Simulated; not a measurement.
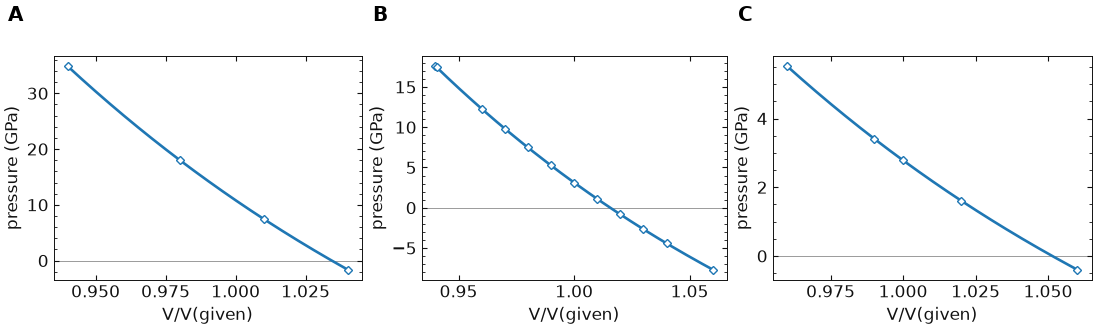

Each panel shows the pressure against V/V(given) for one of these solids: Se, P3_121 (No. 152), 27.3 Å³/atom; SiO₂, P4_2/mnm (No. 136), 7.8 Å³/atom; Ta, Im-3m (No. 229), 18.0 Å³/atom.

Method: periodic Kohn-Sham DFT of a crystal at fixed atoms, scaled to the stated factor times the given cell; pressure positive in compression, energy less spherical unpolarised free atoms. Level: PBE.

Match the panels to the solids.

Answer. A is SiO₂ (pressure from −1.6 GPa to 34.9 GPa); B is Ta (pressure from −7.7 GPa to 17.6 GPa); C is Se (pressure from −0.396 GPa to 5.524 GPa).

For Se, limits of the calculation: the atomic fractions, and in a volume scan the shape, are frozen while scaling, which makes layered, chain and framework solids too stiff.

For SiO₂, limits of the calculation: the atomic fractions, and in a volume scan the shape, are frozen while scaling, which makes layered, chain and framework solids too stiff.

For Ta, limits of the calculation: no spin-orbit coupling on heavy atoms.

Time and hardware: 21 timed runs behind this needed 2.6 to 47 s of wall time each (median 5.1 s), on 1 to 2 threads of various Arm Neoverse and Intel Xeon processors. The hosts were shared, so the times are rough. The program was a development build.
